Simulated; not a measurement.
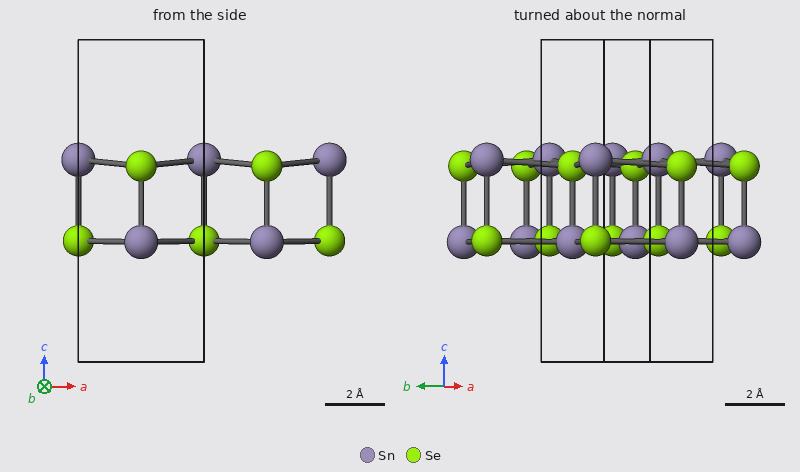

A ball-and-stick picture of a periodic sheet, seen from the side and turned about the normal. The surface normal points up in side views; the box is the simulation cell. 2×2 cells are drawn in the plane, with atoms at the edges repeated.

The cell holds 2 Sn, 2 Se.

Q: Give the termination of both faces.

A: The top face ends in Se and Sn, the bottom face in Se and Sn. The two faces are alike.

Q: Give the thickness from the bottom atom to the top atom.

A: About 2.8 Å from the lowest to the highest atom, with about 8 Å of vacuum to the next image.

Q: State the number of planes and their content from above.

A: Two planes: SnSe / SnSe.

Q: How are the atoms bonded?

A: The neighbours of Sn are five Se in a distorted square pyramidal arrangement at about 2.6 to 3.0 Å. The coordination shell of Se holds five Sn in a distorted square pyramidal arrangement at about 2.6 to 3.0 Å. The bonds build SnSe layers parallel to the surface.

The structure was taken from a structure listed in the Materials Project. The cell was then strained or its atoms displaced on purpose. It was the input of a calculation with the program.

At this level of theory the run's own cell isn't at rest (force components up to 0.8 eV/Å), so its distances can differ from those at equilibrium, the more so the softer the solid.

Cost: the PBEsol single point behind this (4 atoms in its input) took 15 s of wall time on one thread (processor not recorded). Launch command: `dft run input.yaml --threads 1 --pin off --max-ram 1228MiB --backend cpu --events-out ev --progress --plain --runs-dir out`. The program was a development build.
